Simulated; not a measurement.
# ZrSiO4: geometry relaxation (part 3 of 3)

Continued. System: ZrSiO4 (12 atoms in the cell). Method: DFT PBE, scalar-relativistic, plane waves, PAW, no spin polarisation; cutoff 420 eV, 6×6×6 k-mesh, Gaussian smearing of 0.02 eV. The structure derives from a Materials Project entry.

Geometry of the input (Å; fractional positions):
```
-3.3099  3.3099  2.9977
3.3099  -3.3099  2.9977
3.3099  3.3099  -2.9977
Zr 0.0000  0.0000  0.0000
Zr 0.7500  0.2500  0.5000
Si 0.5000  0.5000  0.0000
Si 0.2500  0.7500  0.5000
O  0.1367  0.3207  0.8160
O  0.0707  0.7547  0.6840
O  0.0707  0.3867  0.3160
O  0.5047  0.3207  0.1840
O  0.6793  0.4953  0.8160
O  0.6133  0.9293  0.6840
O  0.2453  0.9293  0.3160
O  0.6793  0.8633  0.1840
```

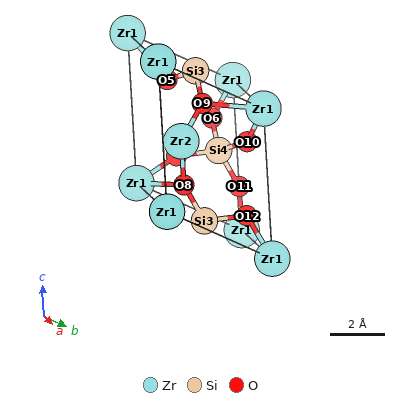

The geometry at step 6 of the log (ball-and-stick view of the cell of the calculation, seen slightly off an axis; atoms are numbered from 1 in the order of the input).

**What the program printed, continued**
```
  k-point 1: bands = ["-40.0085", "-39.9872", "-18.2399", "-18.2158", "-18.1153", "-18.0948", "-17.9962", "-17.9657", "-11.0308", "-10.2803", "-9.3880", "-9.2331", "-8.9413", "-8.9190", "-8.8374", "-8.7940", "0.6157", "2.0721", "2.2694", "2.5929", "2.6127", "3.4803", "3.9023", "4.0225", "4.1328", "4.3496", "4.8690", "5.1538", "5.2392", "5.2404", "6.1696", "6.2764", "6.8359", "6.8512", "6.9081", "6.9255", "6.9860", "7.0425", "7.1993", "7.6198", "12.4707", "12.7679", "12.9719", "12.9816", "13.8673", "14.0387", "14.0819", "14.3666", "14.3913", "15.0228", "15.9699", "17.1396"]
  k-point 2: bands = ["-40.0040", "-39.9917", "-18.2417", "-18.1739", "-18.1708", "-18.0477", "-18.0392", "-17.9636", "-10.7874", "-10.3268", "-9.2672", "-9.1796", "-9.0543", "-9.0231", "-8.9952", "-8.9203", "1.1335", "2.1628", "2.6975", "2.7128", "2.7331", "3.5899", "3.7505", "3.7717", "4.2310", "4.3632", "4.6675", "4.8948", "5.2969", "5.5829", "5.7990", "6.3408", "6.4712", "6.5002", "6.6820", "6.8588", "6.8765", "6.9486", "7.1347", "7.3576", "12.3959", "12.5104", "13.0552", "13.0865", "13.6615", "13.7200", "14.4599", "14.5991", "15.2451", "15.5640", "16.1726", "16.9774"]
  k-point 29: bands = ["-39.9978", "-39.9978", "-18.2491", "-18.2491", "-18.1068", "-18.1068", "-17.9615", "-17.9615", "-10.6689", "-10.6689", "-9.3922", "-9.3922", "-8.8420", "-8.8420", "-8.8040", "-8.8040", "0.9943", "0.9943", "2.8570", "2.8570", "3.0744", "3.0744", "4.1921", "4.1921", "4.7164", "4.7164", "4.9184", "4.9184", "5.9032", "5.9032", "6.0290", "6.0290", "6.2444", "6.2444", "6.4398", "6.4398", "6.6635", "6.6635", "6.9447", "6.9447", "13.0414", "13.0414", "13.3834", "13.3834", "13.4119", "13.4119", "14.2452", "14.2452", "14.9901", "14.9901", "17.0618", "17.0618"]
--- Relaxed structure (8 steps of the walk, 8 accepted, 2 SCFs on fresh bases) ---
  F+E_penalty+E_count = -14196.44013369 eV   max|allowed force component| = 2.318e-4 eV/Å   (the final SCF, on the basis selected at the relaxed cell)
  cell:  # Å, volume = 134.2912 Å³
    - [-3.3387598421460987, 3.3387598421460987, 3.011737270562753]
    - [3.3387598421460987, -3.3387598421460987, 3.011737270562753]
    - [3.3387598421460987, 3.3387598421460987, -3.011737270562753]
  atoms:
    - { symbol: Zr, position: [-3.038185852813172e-20, -4.4712668633686937e-20, 4.776936701851282e-21] }
    - { symbol: Zr, position: [0.75, 0.25, 0.49999999999999994] }
    - { symbol: Si, position: [0.5000000000000001, 0.5000000000000001, 4.7769367018519374e-21] }
    - { symbol: Si, position: [0.25, 0.75, 0.49999999999999994] }
    - { symbol: O, position: [0.13590515095531377, 0.3196650475247509, 0.8162401034305629] }
    - { symbol: O, position: [0.06966504752475096, 0.7534249440941878, 0.683759896569437] }
    - { symbol: O, position: [0.06966504752475088, 0.3859051509553138, 0.3162401034305629] }
    - { symbol: O, position: [0.5034249440941879, 0.31966504752475094, 0.183759896569437] }
    - { symbol: O, position: [0.6803349524752491, 0.4965750559058122, 0.8162401034305631] }
    - { symbol: O, position: [0.6140948490446861, 0.9303349524752491, 0.683759896569437] }
    - { symbol: O, position: [0.2465750559058122, 0.9303349524752492, 0.31624010343056297] }
    - { symbol: O, position: [0.6803349524752492, 0.8640948490446863, 0.183759896569437] }
```

**Trajectory as extended XYZ (Å, eV, eV/Å), 10 frames, from step=1 to step=10**
```
12
Lattice="-3.3099 3.3099 2.9977 3.3099 -3.3099 2.9977 3.3099 3.3099 -2.9977" Properties=species:S:1:pos:R:3:forces:R:3 step=1 energy=-14196.39110 pressure_GPa=5.17
Zr    0.0000    0.0000    0.0000    0.0000   0.0000   0.0000
Zr    0.0000    3.3099    1.4988    0.0000   0.0000   0.0000
Si    0.0000    0.0000    2.9977    0.0000   0.0000   0.0000
Si    3.3099    0.0000    1.4988    0.0000   0.0000   0.0000
O     3.3099    2.0917   -1.0750    0.0000  -0.2466  -0.1929
O     4.5281    0.0000    0.4239    0.2466   0.0000  -0.1929
O     2.0917    0.0000    0.4239   -0.2466   0.0000  -0.1929
O     0.0000    1.2182    1.9227    0.0000   0.2466  -0.1929
O     2.0917    3.3099    1.0750   -0.2466   0.0000   0.1929
O     3.3099    1.2182    2.5738    0.0000   0.2466   0.1929
O     3.3099   -1.2182    2.5738    0.0000  -0.2466   0.1929
O     1.2182    0.0000    4.0726    0.2466   0.0000   0.1929
12
Lattice="-3.3331 3.3331 3.0125 3.3331 -3.3331 3.0125 3.3331 3.3331 -3.0125" Properties=species:S:1:pos:R:3:forces:R:3 step=2 energy=-14196.41820 pressure_GPa=0.87
Zr    0.0000    0.0000    0.0000    0.0000   0.0000   0.0000
Zr    0.0000    3.3331    1.5062    0.0000   0.0000   0.0000
Si    0.0000    0.0000    3.0125    0.0000   0.0000   0.0000
Si    3.3331    0.0000    1.5062    0.0000   0.0000   0.0000
O     3.3331    2.1091   -1.0780    0.0000  -0.2308  -0.2368
O     4.5571    0.0000    0.4282    0.2308   0.0000  -0.2368
O     2.1091    0.0000    0.4282   -0.2308   0.0000  -0.2368
O     0.0000    1.2240    1.9344    0.0000   0.2308  -0.2368
O     2.1091    3.3331    1.0780   -0.2308   0.0000   0.2368
O     3.3331    1.2240    2.5843    0.0000   0.2308   0.2368
O     3.3331   -1.2240    2.5843    0.0000  -0.2308   0.2368
O     1.2240    0.0000    4.0905    0.2308   0.0000   0.2368
12
Lattice="-3.3383 3.3383 3.0086 3.3383 -3.3383 3.0086 3.3383 3.3383 -3.0086" Properties=species:S:1:pos:R:3:forces:R:3 step=3 energy=-14196.42626 pressure_GPa=0.07
Zr    0.0000    0.0000    0.0000    0.0000   0.0000   0.0000
Zr    0.0000    3.3383    1.5043    0.0000   0.0000   0.0000
Si    0.0000    0.0000    3.0086    0.0000   0.0000   0.0000
Si    3.3383    0.0000    1.5043    0.0000   0.0000   0.0000
O     3.3383    2.1091   -1.0822    0.0000   0.0169  -0.0338
O     4.5674    0.0000    0.4221   -0.0169   0.0000  -0.0338
O     2.1091    0.0000    0.4221    0.0169   0.0000  -0.0338
O     0.0000    1.2292    1.9263    0.0000  -0.0169  -0.0338
O     2.1091    3.3383    1.0822    0.0169   0.0000   0.0338
O     3.3383    1.2292    2.5865    0.0000  -0.0169   0.0338
O     3.3383   -1.2292    2.5865    0.0000   0.0169   0.0338
O     1.2292    0.0000    4.0908   -0.0169   0.0000   0.0338
12
Lattice="-3.3373 3.3373 3.0110 3.3373 -3.3373 3.0110 3.3373 3.3373 -3.0110" Properties=species:S:1:pos:R:3:forces:R:3 step=4 energy=-14196.42665 pressure_GPa=0.00
Zr    0.0000    0.0000    0.0000    0.0000   0.0000   0.0000
Zr    0.0000    3.3373    1.5055    0.0000   0.0000   0.0000
Si    0.0000    0.0000    3.0110    0.0000   0.0000   0.0000
Si    3.3373    0.0000    1.5055    0.0000   0.0000   0.0000
O     3.3373    2.1091   -1.0841    0.0000   0.0159  -0.0163
O     4.5655    0.0000    0.4214   -0.0159   0.0000  -0.0163
O     2.1091    0.0000    0.4214    0.0159   0.0000  -0.0163
O     0.0000    1.2282    1.9269    0.0000  -0.0159  -0.0163
O     2.1091    3.3373    1.0841    0.0159   0.0000   0.0163
O     3.3373    1.2282    2.5896    0.0000  -0.0159   0.0163
O     3.3373   -1.2282    2.5896    0.0000   0.0159   0.0163
O     1.2282    0.0000    4.0951   -0.0159   0.0000   0.0163
12
Lattice="-3.3366 3.3366 3.0126 3.3366 -3.3366 3.0126 3.3366 3.3366 -3.0126" Properties=species:S:1:pos:R:3:forces:R:3 step=5 energy=-14196.42678 pressure_GPa=-0.02
Zr    0.0000    0.0000    0.0000    0.0000   0.0000   0.0000
Zr    0.0000    3.3366    1.5063    0.0000   0.0000   0.0000
Si    0.0000    0.0000    3.0126    0.0000   0.0000   0.0000
Si    3.3366    0.0000    1.5063    0.0000   0.0000   0.0000
O     3.3366    2.1095   -1.0859    0.0000   0.0078  -0.0017
O     4.5637    0.0000    0.4204   -0.0078   0.0000  -0.0017
O     2.1095    0.0000    0.4204    0.0078   0.0000  -0.0017
O     0.0000    1.2271    1.9267    0.0000  -0.0078  -0.0017
O     2.1095    3.3366    1.0859    0.0078   0.0000   0.0017
O     3.3366    1.2271    2.5922    0.0000  -0.0078   0.0017
O     3.3366   -1.2271    2.5922    0.0000   0.0078   0.0017
O     1.2271    0.0000    4.0984   -0.0078   0.0000   0.0017
12
Lattice="-3.3368 3.3368 3.0123 3.3368 -3.3368 3.0123 3.3368 3.3368 -3.0123" Properties=species:S:1:pos:R:3:forces:R:3 step=6 energy=-14196.42678 pressure_GPa=-0.01
Zr    0.0000    0.0000    0.0000    0.0000   0.0000   0.0000
Zr    0.0000    3.3368    1.5062    0.0000   0.0000   0.0000
Si    0.0000    0.0000    3.0123    0.0000   0.0000   0.0000
Si    3.3368    0.0000    1.5062    0.0000   0.0000   0.0000
O     3.3368    2.1099   -1.0861    0.0000   0.0038   0.0000
O     4.5637    0.0000    0.4201   -0.0038   0.0000   0.0000
O     2.1099    0.0000    0.4201    0.0038   0.0000   0.0000
O     0.0000    1.2269    1.9262    0.0000  -0.0038   0.0000
O     2.1099    3.3368    1.0861    0.0038   0.0000   0.0000
O     3.3368    1.2269    2.5923    0.0000  -0.0038   0.0000
O     3.3368   -1.2269    2.5923    0.0000   0.0038   0.0000
O     1.2269    0.0000    4.0984   -0.0038   0.0000   0.0000
12
Lattice="-3.3371 3.3371 3.0118 3.3371 -3.3371 3.0118 3.3371 3.3371 -3.0118" Properties=species:S:1:pos:R:3:forces:R:3 step=7 energy=-14196.42677 pressure_GPa=0.00
Zr    0.0000    0.0000    0.0000    0.0000   0.0000   0.0000
Zr    0.0000    3.3371    1.5059    0.0000   0.0000   0.0000
Si    0.0000    0.0000    3.0118    0.0000   0.0000   0.0000
Si    3.3371    0.0000    1.5059    0.0000   0.0000   0.0000
O     3.3371    2.1104   -1.0861    0.0000   0.0000   0.0000
O     4.5639    0.0000    0.4198    0.0000   0.0000   0.0000
O     2.1104    0.0000    0.4198    0.0000   0.0000   0.0000
O     0.0000    1.2268    1.9257    0.0000   0.0000   0.0000
O     2.1104    3.3371    1.0861    0.0000   0.0000   0.0000
O     3.3371    1.2268    2.5920    0.0000   0.0000   0.0000
O     3.3371   -1.2268    2.5920    0.0000   0.0000   0.0000
O     1.2268    0.0000    4.0979    0.0000   0.0000   0.0000
12
Lattice="-3.3371 3.3371 3.0118 3.3371 -3.3371 3.0118 3.3371 3.3371 -3.0118" Properties=species:S:1:pos:R:3:forces:R:3 step=8 energy=-14196.44003 pressure_GPa=0.18
Zr    0.0000    0.0000    0.0000    0.0000   0.0000   0.0000
Zr    0.0000    3.3371    1.5059    0.0000   0.0000   0.0000
Si    0.0000    0.0000    3.0118    0.0000   0.0000   0.0000
Si    3.3371    0.0000    1.5059    0.0000   0.0000   0.0000
O     3.3371    2.1104   -1.0861    0.0000  -0.0008   0.0000
O     4.5639    0.0000    0.4198    0.0008   0.0000   0.0000
O     2.1104    0.0000    0.4198   -0.0008   0.0000   0.0000
O     0.0000    1.2268    1.9257    0.0000   0.0008   0.0000
O     2.1104    3.3371    1.0861   -0.0008   0.0000   0.0000
O     3.3371    1.2268    2.5920    0.0000   0.0008   0.0000
O     3.3371   -1.2268    2.5920    0.0000  -0.0008   0.0000
O     1.2268    0.0000    4.0979    0.0008   0.0000   0.0000
12
Lattice="-3.3388 3.3388 3.0117 3.3388 -3.3388 3.0117 3.3388 3.3388 -3.0117" Properties=species:S:1:pos:R:3:forces:R:3 step=9 energy=-14196.43957 pressure_GPa=-0.00
Zr    0.0000    0.0000    0.0000    0.0000   0.0000   0.0000
Zr    0.0000    3.3388    1.5059    0.0000   0.0000   0.0000
Si    0.0000    0.0000    3.0117    0.0000   0.0000   0.0000
Si    3.3388    0.0000    1.5059    0.0000   0.0000   0.0000
O     3.3388    2.1117   -1.0862    0.0000  -0.0001  -0.0002
O     4.5658    0.0000    0.4196    0.0001   0.0000  -0.0002
O     2.1117    0.0000    0.4196   -0.0001   0.0000  -0.0002
O     0.0000    1.2271    1.9255    0.0000   0.0001  -0.0002
O     2.1117    3.3388    1.0862   -0.0001   0.0000   0.0002
O     3.3388    1.2271    2.5921    0.0000   0.0001   0.0002
O     3.3388   -1.2271    2.5921    0.0000  -0.0001   0.0002
O     1.2271    0.0000    4.0980    0.0001   0.0000   0.0002
12
Lattice="-3.3388 3.3388 3.0117 3.3388 -3.3388 3.0117 3.3388 3.3388 -3.0117" Properties=species:S:1:pos:R:3:forces:R:3 step=10 energy=-14196.44013 pressure_GPa=0.00
Zr    0.0000    0.0000    0.0000    0.0000   0.0000   0.0000
Zr    0.0000    3.3388    1.5059    0.0000   0.0000   0.0000
Si    0.0000    0.0000    3.0117    0.0000   0.0000   0.0000
Si    3.3388    0.0000    1.5059    0.0000   0.0000   0.0000
O     3.3388    2.1117   -1.0862    0.0000  -0.0001  -0.0002
O     4.5658    0.0000    0.4196    0.0001   0.0000  -0.0002
O     2.1117    0.0000    0.4196   -0.0001   0.0000  -0.0002
O     0.0000    1.2271    1.9255    0.0000   0.0001  -0.0002
O     2.1117    3.3388    1.0862   -0.0001   0.0000   0.0002
O     3.3388    1.2271    2.5921    0.0000   0.0001   0.0002
O     3.3388   -1.2271    2.5921    0.0000  -0.0001   0.0002
O     1.2271    0.0000    4.0980    0.0001   0.0000   0.0002
```

**Results in brief**

| quantity | value |
| --- | --- |
| outcome | converged |
| space group (tolerance 0.01 Å) | I4₁/amd (141) |
| electrons treated | 80 |
| free energy | −14196.4401 eV |
| Fermi energy | 10.033 eV |
| gap on the k-point mesh | 4.60 eV |
| pressure | 0.00 GPa |
| final volume | 134.29 Å³ |
| largest force (length of the vector) at the end | under 0.001 eV/Å |
| final cell | a = 5.600 Å, b = 5.600 Å, c = 5.600 Å, α = 106.81°, β = 106.81°, γ = 114.94° |
| hardware | 4 threads of Intel Xeon @ 2.50GHz (Skylake/Cascade Lake), 64 GiB of memory available, shared host |
| wall time | 35 s (CPU time 2.2 min) |
| peak memory | 0.68 GiB |
